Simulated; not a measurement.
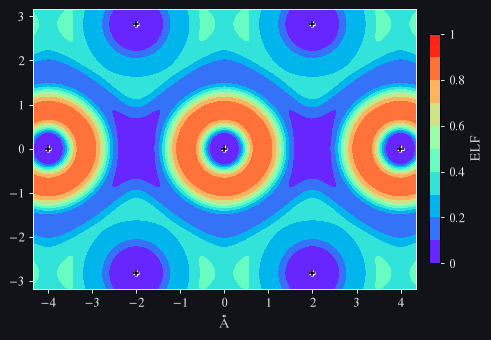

The ELF on a plane through atoms (crosses mark nuclei in the plane).

Computed with Kohn-Sham DFT of a periodic cell, PBEsol, built-in PAW.

Candidates:
A. Te₂Mo, a = 6.28 Å, b = 3.41 Å, c = 36.17 Å, α = 90.00°, β = 90.09°, γ = 90.00°. Space group P2₁/m; a structure from a database of computed crystals, not necessarily the ambient phase.
B. BaZn, a = 4.00 Å, b = 4.00 Å, c = 4.00 Å, α = 90.00°, β = 90.00°, γ = 90.00°. Space group Pm-3m; a structure from a database of computed crystals, not necessarily the ambient phase.

Which candidate gave the map?

Candidate B: BaZn on the (110) plane of the conventional cell, which holds Ba and Zn. Ba–Zn (3.46 Å): the ELF is about 0.15 at the midpoint; no shared electron pair shows on this line.

Of two timed runs behind this (PBEsol cell relaxation; inputs of 2 to 6 atoms), the shorter needed 4.3 s of wall time and the longer 76 s, on 2 threads of Arm Neoverse V2. The hosts were shared, and the program was a development build.
